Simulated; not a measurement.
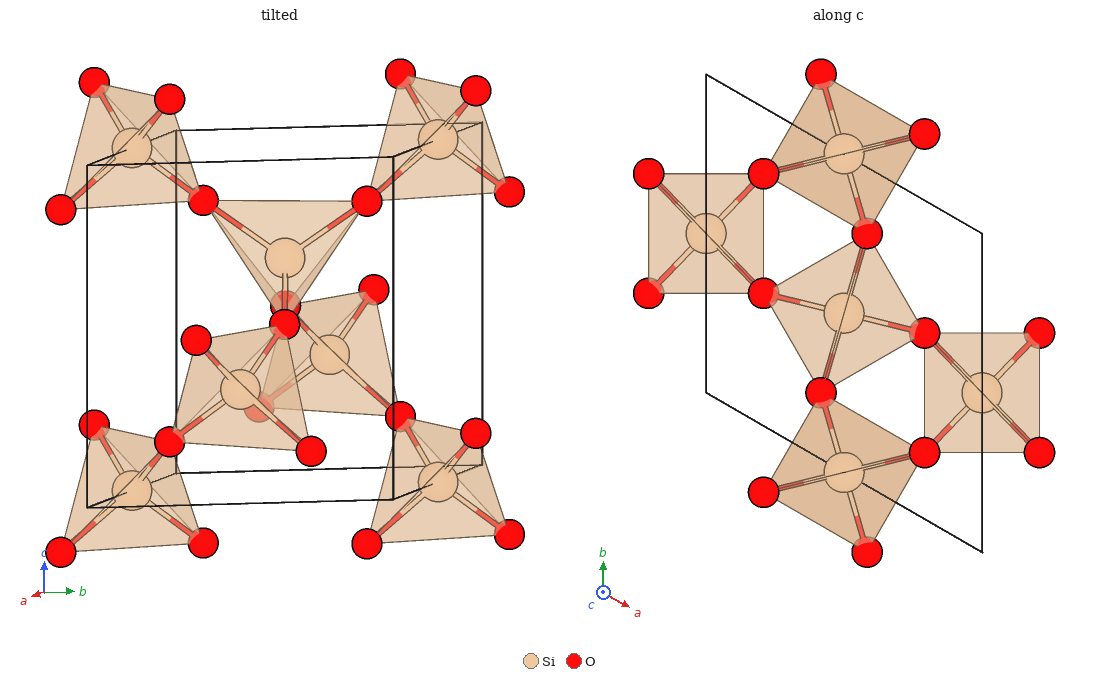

Polyhedral representation of a periodic structure, projected slightly off an axis and along the c axis. One conventional unit cell is framed, with atoms on its boundary repeated. A few atoms beyond the faces are included.

SiO₂, space group P6_422 (No. 181), a = 5.059 Å, b = 5.059 Å, c = 5.541 Å, α = 90.00°, β = 90.00°, γ = 120.00°. The model was built from a structure listed in the Materials Project. Earlier steps of the study, as a rule a relaxation of our own, may have changed the cell and positions, so they can lie some per cent off the listed ones. It went into a calculation with the program.

This one geometry was computed with an electronic-structure code (DFT, plane waves, PAW) at four levels of theory: PBE, PBE0, HSE06 and r2SCAN. It was relaxed beforehand with r2SCAN.

Question: Which level gives the highest pressure at this volume, and what does that say about its equilibrium volume?

Answer: Highest: PBE (4.9 GPa), which points to the largest equilibrium volume. Lowest, with the smallest volume: PBE0 (-0.1 GPa), HSE06 (0.0 GPa) and r2SCAN (0.0 GPa). Levels within 0.5 GPa of each other can't be told apart.

Question: How does the band gap change with the level of theory?

Answer: PBE: a gap of 5.71 eV, indirect; r2SCAN: a gap of 6.29 eV, indirect; HSE06: a gap of 7.50 eV, indirect; PBE0: a gap of 8.26 eV, indirect.

Question: Collect the results in a table.

Answer:
| level | cutoff (eV) | k-mesh of the run's cell | gap (eV) | pressure (GPa) |
| --- | --- | --- | --- | --- |
| PBE | 420 | 6×6×6 | 5.71 | 4.9 |
| PBE0 | 420 | 6×6×4 | 8.26 | -0.1 |
| HSE06 | 420 | 6×6×4 | 7.50 | 0.0 |
| r2SCAN | 500 | 6×6×6 | 6.29 | 0.0 |

Gaps are taken on the k-mesh, the band path or extra points of each run.

Wall time of the runs with 9 atoms in the input: r2SCAN single point, 7.3 s; PBE band structure, 8.3 s; PBE0 single point, 2.2 min; HSE06 single point, 2.2 min. They ran on 4 threads of Arm Neoverse V1. Launch command: `dft run input.yaml --threads 4 --pin off --max-ram 6451MiB --backend cpu --events-out ev --progress --plain --runs-dir out`. Each time covers all that its run computed. The hosts were shared, and the program was a development build.
